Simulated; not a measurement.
## Phonon calculation of Ta2Si

- system: Ta2Si (I4/mcm, 6 atoms in the cell)
- method: DFT LDA, scalar-relativistic, plane waves, PAW, no spin polarisation

The structure derives from a Materials Project entry. It belongs to a series of runs on one base structure; here: phonons at volume × 0.98. Figures and captions count atoms from 1; the log counts them from 0 in places.

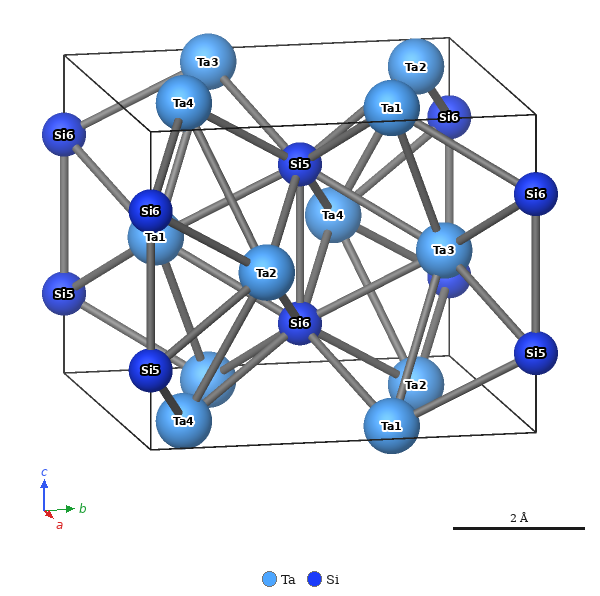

**Figure 1.** The input geometry (ball-and-stick view of the cell 2 times as large as that of the calculation, set on its symmetry axes, seen slightly off an axis; atoms are numbered from 1 in the order of the input). An atom can appear more than once, as a periodic image.

The input:
```yaml
crystal:
  lattice:
    - [-3.027016265, 3.027016265, 2.4872491781]
    - [3.027016265, -3.027016265, 2.4872491781]
    - [3.027016265, 3.027016265, -2.4872491781]
  atoms:
    - { symbol: Ta, position: [0.6621979404, 0.8378020596, 0.5] }
    - { symbol: Ta, position: [0.8378020596, 0.3378020596, 0.1756041192] }
    - { symbol: Ta, position: [0.3378020596, 0.1621979404, 0.5] }
    - { symbol: Ta, position: [0.1621979404, 0.6621979404, 0.8243958808] }
    - { symbol: Si, position: [0.25, 0.25, 0.0] }
    - { symbol: Si, position: [0.75, 0.75, 0.0] }
basis:
  ecutwfc: 420
kpoints:
  mp_grid: { grid: [10, 10, 10] }
hamiltonian:
  xc: lda
scf:
  occupations: { method: fermi_dirac, width: 0.15 }
output:
  eigenvalues: true
phonons:
  method: dfpt
  eigenvectors: true
```

Command:
```bash
dft run input.yaml --threads 2 --pin off --max-ram 7168MiB --backend cpu --events-out ev --progress --plain --runs-dir out
```

The program's output:
```
band count auto-derived: 37 (N_el = 60.0; filled up to band 30; 36 by the electrons, moments and atoms)
Engine: dft, x86_64-unknown-linux-gnu
Pseudopotentials: kind: paw
Pseudopotential: Ta, paw, valence charge 13, recommended cutoff 420 eV (normal), Ta.paw
Pseudopotential: Si, paw, valence charge 4, recommended cutoff 420 eV (normal), Si.paw
Functional definition: SPW92
  exchange = slater_x
  correlation = pw_c
Crystal: 6 atoms, lattice volume = 91.161 Å³
Basis set: ecut = 420 eV, 1785 PW (Γ), exchange–correlation on 72×72×72 points (8 copies of the dense FFT grid, shifted against one another)
Bands: 37, of which v1, the nominal top of the filled ones, is band 30 counted from 1 (29 counted from 0)
Symmetry: 16 space group operations
k-points: 504 of 1000 (irreducible under 1 space group operation, time reversal used)
Non-local potential: Ta, projectors of the file, l = 0: 3, l = 1: 2, l = 2: 2, l = 3: 1
Non-local potential: Si, projectors of the file, l = 0: 2, l = 1: 2, l = 2: 2
PAW form: soft (Blöchl's): semilocal exchange-correlation on the pseudo side does not see the compensation charge
PAW frozen core: Ta, regenerated for the run's functional, and the local potential with it (the file was generated under x = pbe(κ = 0.804, μ = 0.2195149727645171), c = pbe(β = 0.06672455060314922))
PAW frozen core: Si, regenerated for the run's functional, and the local potential with it (the file was generated under x = pbe(κ = 0.804, μ = 0.2195149727645171), c = pbe(β = 0.06672455060314922))
PAW one-centre angular grid: Ta, 590 points (default); XC on 64 Gauss nodes
PAW one-centre angular grid: Si, 110 points (default); XC on 64 Gauss nodes
Initial density: superposition of atomic densities (neutral atoms: chi_scale 0, normalization atom), corrected by the library's trained network
Initial wavefunctions: pseudopotential atomic-orbital guess
Functional: x = slater, c = lda
SCF iter   1: F=—  HF=-39951.358324 eV  |F-HF|=—  |Δ(HF+E_count)|=         —  Δρ=5.27e-3  dr2=1.82e-2  ethr=1.77e-3  ⟨swp⟩=5.3  Hψ=78231  notcnv=0
preconditioner: auto → Kerker (q_TF=auto, 2.545 Å⁻¹)  [metal: Δε(μ)=0.009 eV  Ē_g=5.832 eV  σ=0.150 eV  W_gap=0.02  n_scr=18 (ndim 8)  ℏωp=20.6 eV  f_vac=0.000  D(μ)=3.49/eV (n_scr^D=18)]
SCF iter   2: F=—  HF=-39951.355365 eV  |F-HF|=—  |Δ(HF+E_count)|=   2.96e-3  Δρ=3.09e-3  dr2=5.53e-3  ethr=3.03e-5  ⟨swp⟩=2.0  Hψ=25038  notcnv=0
SCF iter   3: F=—  HF=-39951.354273 eV  |F-HF|=—  |Δ(HF+E_count)|=   1.09e-3  Δρ=4.28e-4  dr2=1.31e-4  ethr=9.21e-6  ⟨swp⟩=2.1  Hψ=23513  notcnv=0
SCF iter   4: F=—  HF=-39951.354236 eV  |F-HF|=—  |Δ(HF+E_count)|=   3.75e-5  Δρ=6.76e-5  dr2=2.06e-6  ethr=2.19e-7  ⟨swp⟩=2.0  Hψ=26101  notcnv=0
SCF iter   5: F=—  HF=-39951.354235 eV  |F-HF|=—  |Δ(HF+E_count)|=   2.33e-7  Δρ=6.24e-6  dr2=5.37e-8  ethr=3.44e-9  ⟨swp⟩=2.0  Hψ=26820  notcnv=0
SCF iter   6: F=—  HF=-39951.354235 eV  |F-HF|=—  |Δ(HF+E_count)|=   1.23e-8  Δρ=1.47e-6  dr2=3.99e-9  ethr=8.95e-11  ⟨swp⟩=2.0  Hψ=25883  notcnv=0
SCF iter   7: F=—  HF=-39951.354235 eV  |F-HF|=—  |Δ(HF+E_count)|=  9.68e-10  Δρ=2.86e-7  dr2=1.56e-10  ethr=6.66e-12  ⟨swp⟩=2.0  Hψ=25816  notcnv=0
SCF iter   8: F=-39951.354235 eV  HF=-39951.354235 eV  |F-HF|=7.28e-12  |Δ(HF+E_count)|=  3.64e-11  Δρ=4.28e-8  dr2=3.39e-12  ethr=1.00e-12  ⟨swp⟩=6.9  Hψ=91991  notcnv=0
SCF 1 converged in 8 iterations: F = -39951.354235 eV  dr2 = 3.39e-12
  greatest PAW one-centre occupation: 1.000 electrons in one spin orbital (limit 2), on the Ta atom at site 3 (counted from 0), in its partial waves of l = 0
```

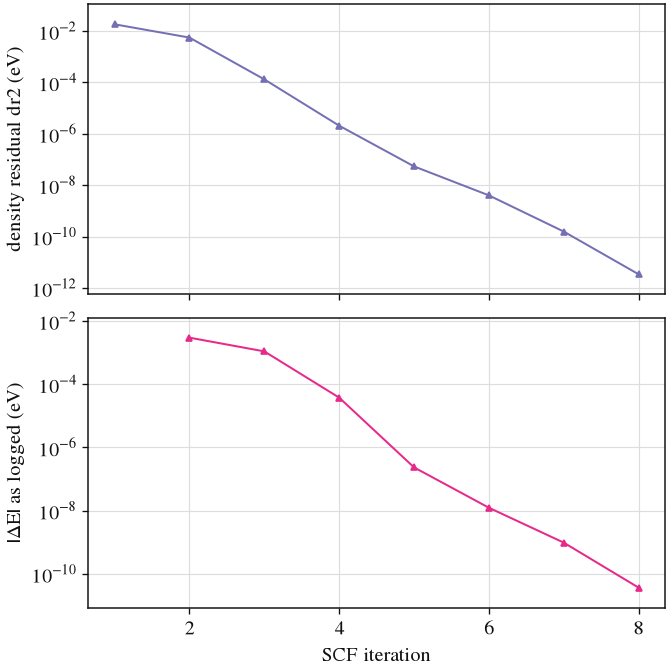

**Figure 2.** Convergence of the self-consistent field: density residual dr2 and size of the energy change against the SCF iteration. The residual falls at every step.

```
DFPT response loops at Γ: preconditioner auto → Kerker (q_TF=auto, 2.545 Å⁻¹) (partly filled bands, converged f_vac=0.000); β = 1.00, the filter's whole step (`scf.mixing.beta` (0.50) is not read by the response loops under this deck's `scf.mixing.preconditioner`; to damp them name `kerker` or `kerker_dos`, under which they read `scf.mixing.beta`, and type it under 1.00, their step now; both keys bind the ground state too); Broyden in place of MSR1
SCF converged after 8 iterations
Free energy (F): -39951.354235 eV
Harris-Foulkes:  -39951.354235 eV  (|F-HF|=7.28e-12)
Internal energy: -39951.095550 eV  (E = F + TS)
E sigma→0 (E₀):  -39951.224893 eV
Entropy (-TS):   -0.258685 eV (-43.114 meV/atom)
Fermi energy:    18.304499 eV
--- Per-component energies (eV) ---
  E_band       = -369.981170
  E_kinetic    = 1566.050933
  E_local      = -2393.759779  (includes V_loc(G=0)·N_el)
  E_nonlocal   = 136.667921
  E_hartree    = 862.413764
  E_xc         = -986.638804
  E_vxc        = -922.949881  (∫ρ·V_xc dr)
  E_paw        = -33569.952021  (= ΣΔE_a)
  E_vpaw       = -480.818459  (= ΣTr[D̂ρ^β])
  E_aug_tail   = 0.000538  (compensation charges beyond the density's cutoff)
  E_ewald      = -5567.082374
  E_core_change = 1.204273  (= ΣΔE_core)
  E_smearing   = -0.258685  (= −TS)
  E_closure    = 0.000000  (closes the sum)
  Σ components = -39951.354235   (vs F -39951.354235, Δ=0.00e0)
--- Band table (eV; the first three rows and the last of 504) ---
  k-point 0: bands = ["-49.2883", "-49.2378", "-49.1847", "-49.1847", "-16.0964", "-16.0546", "-16.0546", "-15.9973", "-15.9961", "-15.9961", "-15.9342", "-15.8026", "-15.7040", "-15.3936", "-15.3568", "-15.3568", "6.0435", "10.6765", "13.2954", "13.4474", "13.9453", "13.9453", "15.7058", "15.7154", "15.7154", "15.7459", "15.7459", "16.2804", "18.5048", "18.5617", "19.2278", "19.6663", "19.6663", "19.9819", "19.9819", "20.1089", "22.2549"]
  k-point 1: bands = ["-49.2865", "-49.2377", "-49.1866", "-49.1847", "-16.1094", "-16.0561", "-16.0552", "-16.0110", "-15.9964", "-15.9675", "-15.9251", "-15.8103", "-15.6851", "-15.3971", "-15.3745", "-15.3575", "6.1342", "10.7375", "12.9873", "13.0524", "14.2065", "14.3802", "15.4604", "15.6445", "15.6645", "15.7017", "15.8583", "16.2993", "18.3280", "18.5519", "19.1448", "19.3019", "19.5146", "20.0801", "20.4678", "20.4843", "22.5321"]
  k-point 2: bands = ["-49.2815", "-49.2372", "-49.1922", "-49.1847", "-16.1211", "-16.0537", "-16.0524", "-16.0442", "-15.9972", "-15.9182", "-15.9066", "-15.8290", "-15.6399", "-15.4206", "-15.4076", "-15.3596", "6.3902", "10.9100", "12.3546", "12.6909", "14.5249", "14.5919", "15.3577", "15.5279", "15.6523", "15.6916", "16.0301", "16.0574", "18.1567", "18.6693", "18.8708", "18.9580", "19.1233", "20.4812", "20.9555", "21.3276", "22.7670"]
  k-point 503: bands = ["-49.2273", "-49.2273", "-49.2225", "-49.2189", "-16.2626", "-16.1866", "-16.0923", "-15.9469", "-15.9469", "-15.8444", "-15.7499", "-15.7338", "-15.5130", "-15.5130", "-15.4888", "-15.4888", "8.2733", "10.9308", "11.9006", "11.9006", "12.5977", "14.5380", "14.5380", "15.0143", "15.9439", "16.7387", "17.1959", "17.2106", "17.2762", "17.2762", "18.0640", "18.4626", "19.0051", "19.0051", "21.1349", "21.9573", "21.9706"]
--- Phonons (Γ-DFPT): 4 representative perturbations + reference, on 504 of 1000 k-points (Σ response iterations 12) ---
  k mesh reduced under 1 symmetry operation, with k and −k counted as one. Each operation leaves every solved perturbation unchanged. A smaller set is not used because it would not reduce the number of displacements times k-points to solve
  ASR residual: 4.202e-4 → 0.000e0 eV/Å²; symmetrization residual: 2.602e-6 eV/Å²
  ASR residual per site (eV/Å²): 4.20e-4 4.20e-4 4.20e-4 4.20e-4 2.19e-5 2.19e-5
  Γ frequencies (cm⁻¹): 0.00 0.00 0.00 117.52 119.22 119.22 121.13 121.13 163.14 172.63 172.96 173.04 322.40 417.91 417.91 437.34 437.34 455.17
  non-analytic LO–TO correction: not included (Born effective charges unavailable; polar crystals: no LO–TO splitting at Γ)
```

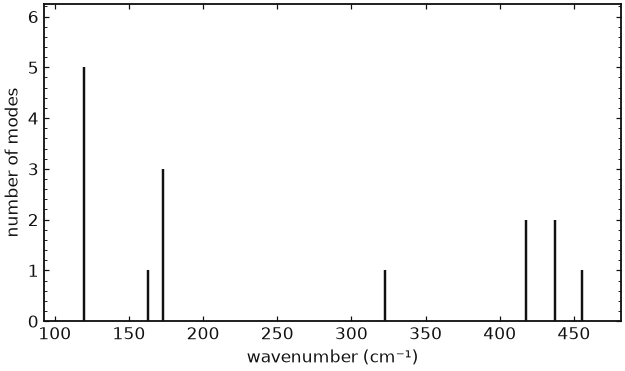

**Figure 3.** Optical phonons at the zone centre (no LO–TO term); neighbouring modes closer than 3 cm⁻¹ are counted in one stick. 15 modes from 118 to 455 cm⁻¹, none imaginary.

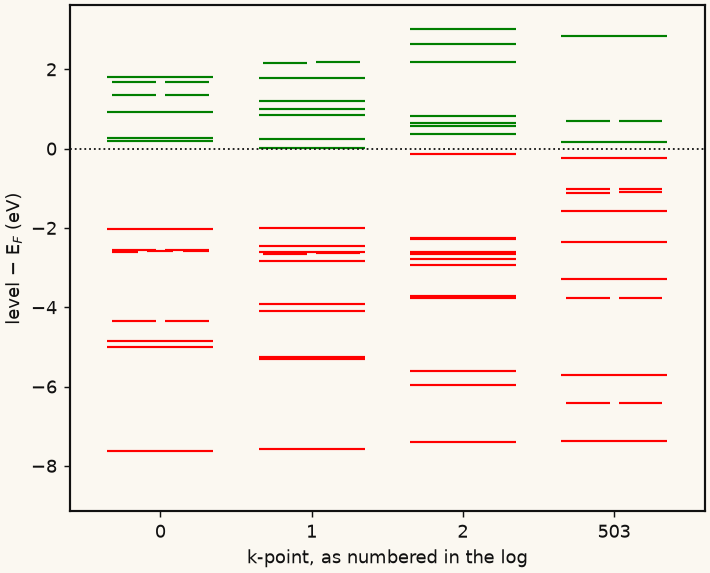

**Figure 4.** Kohn–Sham levels near the Fermi level (dotted) at the few k-points that the log prints; levels within 0.02 eV of each other stand side by side. The system is metallic on the full mesh.

Key numbers:

```csv
quantity,value
outcome,converged
space group (tolerance 0.01 Å),I4/mcm (140)
electrons treated,60
free energy,−39951.3542 eV
Fermi energy,18.304 eV
gap on the k-point mesh,none (metallic)
hardware,"2 threads of AMD EPYC (Zen 3), 32 GiB of memory available, shared host"
wall time,8.8 min (CPU time 17 min)
peak memory,4.7 GiB
```

Remarks:

Results are sensitive to the k-point mesh. Spin–orbit coupling is left out, which matters for Ta.
